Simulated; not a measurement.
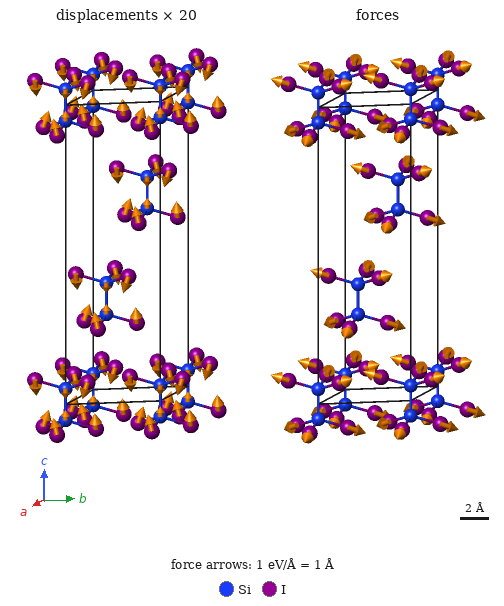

Left: solid SiI3 (set up in R-3) in its unrelaxed database cell, with orange arrows for the displacements applied to it (without the part that the change of the cell carries along). Right: the displaced structure with the computed forces. Besides, the cell is strained by −1.0 % along c and −2.5 % across it (volume −5.8 %). Style: ball-and-stick. Shown: the conventional cell (3 times the calculation's cell), slightly off an axis. Lengths and directions refer to the drawn axes.

The calculation used an electronic-structure code, DFT PBE, scalar-relativistic, plane waves, PAW. Settings: plane-wave cutoff 420 eV; k-point mesh 6 × 6 × 6; occupations gaussian; smearing width 0.02 eV; no spin polarisation.

Describe the distortion and the response.

Answer. Atoms are displaced by 0.06 Å relative to the cell. No relaxation follows. Near-neighbour distances before and after: Si–Si 2.333 → 2.234 Å, I–Si 2.425 → 2.352 Å. The space group stays R-3 (No. 148). Energy change: +76.0 meV per atom. Pressure: 2.0 GPa before, 5.5 GPa after. The principal stresses (compression positive) are 3.9 GPa along c and 6.3 GPa across it. The largest forces, 1.5 eV/Å, act on 6 I atoms of the calculation's cell. The forces point partly back along the displacements (cosine −0.44). The gap on the k-mesh goes from 2.87 to 3.28 eV.

Cost: of two timed runs behind this (PBE single point; inputs of 8 atoms), the shorter needed 61 s of wall time and the longer 68 s, on one thread (processor not recorded). Launch command: `dft run input.yaml --threads 1 --pin off --max-ram 2560MiB --backend cpu --events-out ev --progress --plain --runs-dir out`. The program was a development build.
